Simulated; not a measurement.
**Single-point calculation, with input and output: CdHg₂Te₄**

System: CdHg₂Te₄ (P-4m2, 7 atoms in the cell).
Method: DFT, PBE, plane waves, PAW, PAW set soft_1, no spin polarisation.

The structure derives from a Materials Project entry.

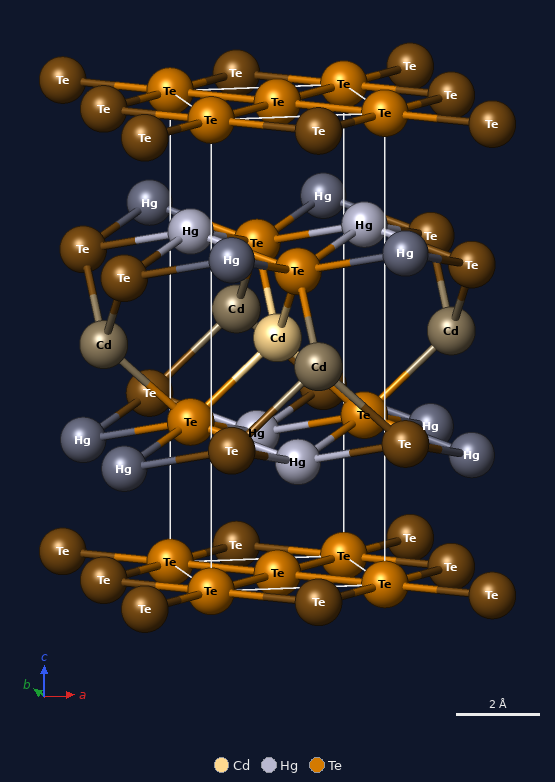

Fig. 1: The input geometry (ball-and-stick view of the cell of the calculation, seen slightly off an axis; neighbours outside the cell are drawn fainter).

### Input
```yaml
crystal:
  lattice:
    - [4.336148307, 0.0, 0.0]
    - [0.0, 4.336148307, 0.0]
    - [0.0, 0.0, 11.6083472955]
  atoms:
    - { symbol: Cd, position: [0.5, 0.5, 0.5] }
    - { symbol: Hg, position: [0.5, 0.0, 0.2671944153] }
    - { symbol: Hg, position: [0.0, 0.5, 0.7328055847] }
    - { symbol: Te, position: [0.5, 0.0, 0.6713611659] }
    - { symbol: Te, position: [0.0, 0.5, 0.3286388341] }
    - { symbol: Te, position: [0.5, 0.5, 0.0] }
    - { symbol: Te, position: [0.0, 0.0, 0.0] }
  symmetry: { detect: false }
kpoints:
  mp_grid: { grid: [3, 3, 1] }
hamiltonian:
  xc: pbe
  pseudopotentials: { kind: paw, paw: { folder: soft_1 } }
scf:
  occupations: { method: gaussian, width: 0.1 }
  mixing: { preconditioner: local_kerker }
output:
  forces: true
  eigenvalues: true
  stress: true
```

Run on 4 threads of AMD EPYC (Zen 3), 32 GiB of memory available, shared host.

Launched with:
```bash
dft run input.yaml --threads 4 --pin off --max-ram 8192MiB --backend cpu --events-out ev --progress --plain --runs-dir out
```

### Output
```
Engine: dft, x86_64-unknown-linux-gnu
Pseudopotentials: kind: paw
Pseudopotential: Cd, paw, valence charge 20, recommended cutoff 420 eV (normal), [file]
Pseudopotential: Hg, paw, valence charge 20, recommended cutoff 420 eV (normal), [file]
Pseudopotential: Te, paw, valence charge 16, recommended cutoff 420 eV (normal), [file]
Functional definition: PBE
  parameter kappa = 0.804
  parameter beta = 0.06672455060314922
  exchange = pbe_x(kappa = kappa, mu = beta*pi^2/3)
  correlation = pbe_c(beta = beta)
Crystal: 7 atoms, lattice volume = 218.262 Å³
Basis set: ecut = 420 eV, 4271 PW (Γ), exchange–correlation on 60×60×160 points (8 copies of the dense FFT grid, shifted against one another)
Bands: 75, of which v1, the nominal top of the filled ones, is band 62 counted from 1 (61 counted from 0)
Symmetry: 1 space group operations
k-points: 5 of 9 (time reversal used)
Non-local potential: Cd, projectors of the file, l = 0: 3, l = 1: 2, l = 2: 2, l = 3: 1
Non-local potential: Hg, projectors of the file, l = 0: 3, l = 1: 2, l = 2: 2, l = 3: 1
Non-local potential: Te, projectors of the file, l = 0: 2, l = 1: 2, l = 2: 2, l = 3: 1
PAW form: soft (Blöchl's): semilocal exchange-correlation on the pseudo side does not see the compensation charge
PAW one-centre angular grid: Cd, 590 points (default); XC on 64 Gauss nodes
PAW one-centre angular grid: Hg, 590 points (default); XC on 64 Gauss nodes
PAW one-centre angular grid: Te, 590 points (default); XC on 64 Gauss nodes
Initial density: superposition of atomic densities (chi_scale 0.1, normalization cell, long waves kept (reshape's long-wave potential 0.86 eV rms))
Initial wavefunctions: pseudopotential atomic-orbital guess
Functional: x = pbe(κ = 0.804, μ = 0.2195149727645171), c = pbe(β = 0.06672455060314922)
SCF iter   1: F=—  HF=-63809.098909 eV  |F-HF|=—  |Δ(HF+E_count)|=         —  Δρ=3.37e-2  dr2=3.03e1  ethr=3.10e-3  ⟨swp⟩=9.4  Hψ=1657  notcnv=0  defer=2
SCF iter   2: F=—  HF=-63806.435368 eV  |F-HF|=—  |Δ(HF+E_count)|=    2.66e0  Δρ=2.36e-2  dr2=1.61e1  ethr=3.10e-3  ⟨swp⟩=3.0  Hψ=612  notcnv=0  defer=38
SCF iter   3: F=—  HF=-63805.808534 eV  |F-HF|=—  |Δ(HF+E_count)|=   6.27e-1  Δρ=1.47e-2  dr2=4.30e0  ethr=3.10e-3  ⟨swp⟩=3.0  Hψ=458  notcnv=0  defer=38
SCF iter   4: F=—  HF=-63805.437599 eV  |F-HF|=—  |Δ(HF+E_count)|=   3.71e-1  Δρ=7.67e-3  dr2=8.23e-1  ethr=3.10e-3  ⟨swp⟩=1.2  Hψ=416  notcnv=0  defer=23
automatic band count: iteration 4 solves 72 bands in place of 75: the levels show a gap, and the empty bands left out lie too high to hold charge; the band table lists the bands solved (type scf.n_extra_bands for more)
SCF iter   5: F=—  HF=-63805.515851 eV  |F-HF|=—  |Δ(HF+E_count)|=   7.83e-2  Δρ=9.11e-3  dr2=2.09e0  ethr=6.64e-4  ⟨swp⟩=7.0  Hψ=936  notcnv=0  defer=34  recentre
automatic band count: iteration 5 solves 75 bands in place of 72: the levels no longer show a gap clear of their residuals, so the SCF keeps every band
SCF iter   6: F=—  HF=-63805.418027 eV  |F-HF|=—  |Δ(HF+E_count)|=   9.78e-2  Δρ=5.73e-3  dr2=8.44e-1  ethr=6.64e-4  ⟨swp⟩=1.0  Hψ=435  notcnv=0  defer=37
SCF iter   7: F=—  HF=-63805.393374 eV  |F-HF|=—  |Δ(HF+E_count)|=   2.47e-2  Δρ=1.06e-3  dr2=1.19e-2  ethr=6.64e-4  ⟨swp⟩=1.0  Hψ=335  notcnv=0  defer=37
SCF iter   8: F=—  HF=-63805.395087 eV  |F-HF|=—  |Δ(HF+E_count)|=   1.71e-3  Δρ=1.90e-3  dr2=8.95e-2  ethr=9.58e-6  ⟨swp⟩=1.8  Hψ=363  notcnv=0  defer=37
SCF iter   9: F=—  HF=-63805.395381 eV  |F-HF|=—  |Δ(HF+E_count)|=   2.93e-4  Δρ=1.99e-3  dr2=1.06e-1  ethr=9.58e-6  ⟨swp⟩=1.0  Hψ=335  notcnv=0  defer=37
SCF iter  10: F=—  HF=-63805.393359 eV  |F-HF|=—  |Δ(HF+E_count)|=   2.02e-3  Δρ=9.48e-4  dr2=2.19e-2  ethr=9.58e-6  ⟨swp⟩=2.0  Hψ=359  notcnv=0  defer=37
SCF iter  11: F=—  HF=-63805.392820 eV  |F-HF|=—  |Δ(HF+E_count)|=   5.39e-4  Δρ=2.94e-4  dr2=2.21e-3  ethr=9.58e-6  ⟨swp⟩=1.0  Hψ=375  notcnv=0  defer=37
SCF iter  12: F=—  HF=-63805.392825 eV  |F-HF|=—  |Δ(HF+E_count)|=   5.47e-6  Δρ=1.66e-4  dr2=6.92e-4  ethr=1.78e-6  ⟨swp⟩=1.0  Hψ=375  notcnv=0  defer=37
SCF iter  13: F=—  HF=-63805.392794 eV  |F-HF|=—  |Δ(HF+E_count)|=   3.12e-5  Δρ=4.92e-5  dr2=6.00e-5  ethr=5.58e-7  ⟨swp⟩=1.0  Hψ=337  notcnv=0  defer=37
SCF iter  14: F=—  HF=-63805.392705 eV  |F-HF|=—  |Δ(HF+E_count)|=   8.87e-5  Δρ=8.46e-6  dr2=1.80e-6  ethr=4.84e-8  ⟨swp⟩=1.0  Hψ=337  notcnv=0  defer=37
SCF iter  15: F=—  HF=-63805.392705 eV  |F-HF|=—  |Δ(HF+E_count)|=   2.41e-8  Δρ=2.80e-6  dr2=1.86e-7  ethr=1.45e-9  ⟨swp⟩=1.0  Hψ=337  notcnv=0  defer=37
SCF iter  16: F=-63805.392705 eV  HF=-63805.392705 eV  |F-HF|=1.50e-8  |Δ(HF+E_count)|=   1.81e-9  Δρ=9.64e-7  dr2=1.62e-8  ethr=8.06e-11  ⟨swp⟩=12.2  Hψ=1533  notcnv=0
SCF 1 converged in 16 iterations: F = -63805.392705 eV  dr2 = 1.62e-8
  greatest PAW one-centre occupation: 1.000 electrons in one spin orbital (limit 2), on the Hg atom at site 2 (counted from 0), in its partial waves of l = 0
```

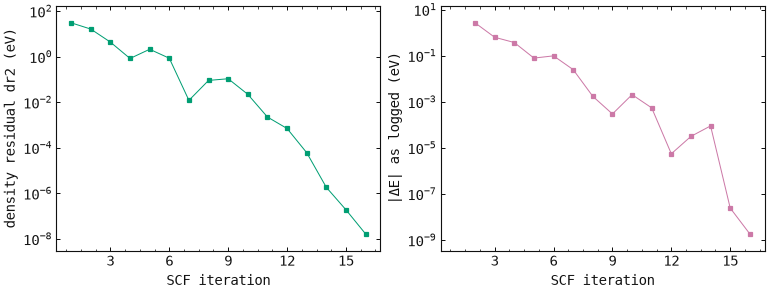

Fig. 2: Convergence of the self-consistent field: density residual dr2 and size of the energy change against the SCF iteration. The residual falls unevenly and jumps up by a factor of two or more 2 times on the way down.

```
SCF converged after 16 iterations
Free energy (F): -63805.392705 eV
Harris-Foulkes:  -63805.392705 eV  (|F-HF|=1.50e-8)
Internal energy: -63805.325674 eV  (E = F + TS)
E sigma→0 (E₀):  -63805.359189 eV
Entropy (-TS):   -0.067032 eV (-9.576 meV/atom)
Fermi energy:    9.280228 eV
--- Per-component energies (eV) ---
  E_band       = -2446.113411
  E_kinetic    = 2276.766425
  E_local      = -16395.387977  (includes V_loc(G=0)·N_el)
  E_nonlocal   = 546.186883
  E_hartree    = 7636.857212
  E_xc         = -1065.005538
  E_vxc        = -1099.864304  (∫ρ·V_xc dr)
  E_paw        = -42695.471814  (= ΣΔE_a)
  E_vpaw       = -3047.529278  (= ΣTr[D̂ρ^β])
  E_aug_tail   = 0.001656  (compensation charges beyond the density's cutoff)
  E_ewald      = -14109.272522
  E_smearing   = -0.067032  (= −TS)
  E_closure    = 0.000000  (closes the sum)
  Σ components = -63805.392705   (vs F -63805.392705, Δ=0.00e0)
--- Forces (eV/Å), atoms counted from 1 ---
  atom   1  Cd    -0.00000001    -0.00000006     0.00005590
  atom   2  Hg    -0.00000000     0.00000000     0.10589477
  atom   3  Hg    -0.00000001     0.00000001    -0.10588197
  atom   4  Te     0.00000005    -0.00000001    -0.03544686
  atom   5  Te     0.00000002     0.00000008     0.03541570
  atom   6  Te     0.00000004     0.00000007     0.00001219
  atom   7  Te    -0.00000001     0.00000011     0.00001072
  max |Σ_I F_I| component: 6.04e-5 eV/Å
--- Stress (GPa, compression-positive) ---
        0.366331      -0.000001       0.000000
       -0.000001       0.366113      -0.000000
        0.000000      -0.000000      -0.829914
  P = ⅓ Tr σ = -0.0325 GPa (-0.325 kbar)
--- Band table (eV; the first three rows and the last of 5) ---
  k-point 0: bands = ["-104.8392", "-104.8392", "-93.0000", "-54.0644", "-54.0511", "-54.0511", "-53.2042", "-53.2042", "-53.2028", "-53.2028", "-53.1776", "-53.1776", "-27.9896", "-27.9660", "-27.8455", "-27.8095", "-27.8027", "-27.8027", "-27.7597", "-27.6571", "-27.6571", "-27.5958", "-27.0281", "-27.0280", "-27.0227", "-27.0227", "-26.9862", "-26.9861", "-26.9770", "-26.9770", "-26.9658", "-26.9658", "-3.7129", "-1.8624", "-1.6687", "0.9057", "0.9708", "0.9708", "1.0579", "1.0702", "1.1760", "3.1715", "3.2000", "3.2457", "3.3153", "3.3153", "3.3206", "3.3227", "3.3331", "3.3900", "3.3900", "4.9633", "5.5398", "5.5398", "5.6508", "7.3135", "7.9453", "7.9453", "8.0019", "8.4540", "8.4540", "8.7813", "9.9193", "12.0445", "12.0445", "12.1451", "12.3417", "13.4099", "14.0627", "14.6631", "14.6631", "14.6703", "15.0543", "15.4963", "15.4963"]
  k-point 1: bands = ["-104.8392", "-104.8392", "-93.0000", "-54.0644", "-54.0512", "-54.0511", "-53.2043", "-53.2042", "-53.2028", "-53.2028", "-53.1777", "-53.1776", "-27.9651", "-27.9608", "-27.8493", "-27.8352", "-27.8022", "-27.8020", "-27.7561", "-27.6581", "-27.6579", "-27.5988", "-27.0274", "-27.0272", "-27.0228", "-27.0228", "-26.9864", "-26.9861", "-26.9772", "-26.9771", "-26.9655", "-26.9654", "-2.9426", "-1.5022", "-1.3998", "-0.8415", "0.9760", "0.9823", "1.1430", "1.1491", "1.1715", "3.0678", "3.1171", "3.1208", "3.1344", "3.3029", "3.3515", "3.3624", "3.3807", "3.4086", "3.4155", "4.4793", "4.9377", "6.2688", "6.5116", "6.5456", "6.9363", "8.2372", "8.5286", "8.7858", "9.2442", "9.2693", "9.6466", "10.1363", "10.5220", "11.9148", "12.5053", "13.6691", "14.0410", "14.3736", "14.5070", "14.8540", "15.0708", "15.8841", "16.1448"]
  k-point 2: bands = ["-104.8392", "-104.8392", "-93.0000", "-54.0644", "-54.0512", "-54.0511", "-53.2043", "-53.2042", "-53.2028", "-53.2028", "-53.1777", "-53.1776", "-27.9651", "-27.9608", "-27.8493", "-27.8352", "-27.8022", "-27.8020", "-27.7561", "-27.6581", "-27.6579", "-27.5988", "-27.0274", "-27.0272", "-27.0228", "-27.0228", "-26.9864", "-26.9862", "-26.9773", "-26.9770", "-26.9655", "-26.9655", "-2.9426", "-1.5022", "-1.3998", "-0.8415", "0.9760", "0.9823", "1.1430", "1.1491", "1.1715", "3.0678", "3.1171", "3.1208", "3.1344", "3.3029", "3.3515", "3.3624", "3.3807", "3.4086", "3.4155", "4.4793", "4.9377", "6.2689", "6.5116", "6.5455", "6.9363", "8.2372", "8.5286", "8.7858", "9.2442", "9.2693", "9.6466", "10.1363", "10.5220", "11.9148", "12.5053", "13.6691", "14.0410", "14.3736", "14.5070", "14.8540", "15.0708", "15.8841", "16.1448"]
  k-point 4: bands = ["-104.8392", "-104.8392", "-93.0000", "-54.0644", "-54.0512", "-54.0512", "-53.2043", "-53.2043", "-53.2028", "-53.2028", "-53.1777", "-53.1777", "-27.9603", "-27.9589", "-27.8530", "-27.8497", "-27.8032", "-27.8024", "-27.7454", "-27.6579", "-27.6570", "-27.5966", "-27.0266", "-27.0266", "-27.0231", "-27.0231", "-26.9865", "-26.9863", "-26.9773", "-26.9772", "-26.9652", "-26.9652", "-2.2941", "-1.3254", "-1.2816", "-1.0731", "0.9949", "1.0745", "1.1090", "1.1786", "1.2239", "3.0463", "3.1032", "3.2528", "3.2635", "3.2835", "3.3084", "3.4083", "3.4306", "3.4839", "3.4898", "4.0781", "5.1038", "5.2197", "5.4395", "6.3552", "6.6495", "7.3591", "7.4289", "8.3436", "8.6632", "8.7349", "9.2339", "11.0164", "11.4780", "12.2767", "12.4093", "13.2441", "14.2549", "14.7056", "14.9002", "15.7434", "16.2641", "16.3754", "16.4364"]
```

### Key numbers

- outcome: converged
- space group (tolerance 0.01 Å): P-4m2 (115)
- electrons treated: 124
- free energy: −63805.3927 eV
- Fermi energy: 9.280 eV
- gap on the k-point mesh: none (metallic)
- pressure: −0.03 GPa
- largest force (length of the vector): 0.106 eV/Å
- wall time: 2.2 s (CPU time 8 s)
- peak memory: 0.67 GiB

### Notes

Settings chosen away from the usual ones: kpoints.mp_grid.grid set to [3, 3, 1] (from [8, 8, 4]); crystal.symmetry set to {"detect": false}; scf.mixing.preconditioner set to local_kerker; basis.ecutwfc removed. These settings are looser than, or depart from, a standard set-up, so the numbers are not reference values for this system. Spin–orbit coupling is left out, which matters for Hg.
